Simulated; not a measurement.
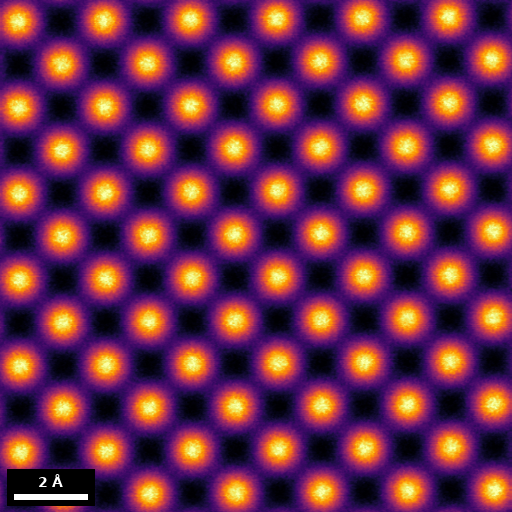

Z-contrast image of a crystal. Simulation: incoherent imaging, intensity Z^1.7 per atom, probe width 0.95 Å, thin sample. Shot noise and a slight drift were added.

What two-dimensional lattice does the image show, and how large is its cell?

The pattern repeats on a square net with a repeat of 1.7 Å.

Which plane group does this projection have?

p4mm: fourfold points with mirror lines through them along the axes and the diagonals.

How many columns does the smallest repeating cell hold, and how many levels of brightness?

1 column in the primitive cell of 2.8 Å², all of one brightness.

The crystal is TaP (I4_1/amd, No. 141) seen along [001]. Atomic positions: the input geometry of an electronic-structure calculation (not necessarily at equilibrium).

Timing: the calculation behind this (4 atoms in its input) took 3.9 s on 2 threads of Arm Neoverse V2. The host was shared, and the program was a development build.
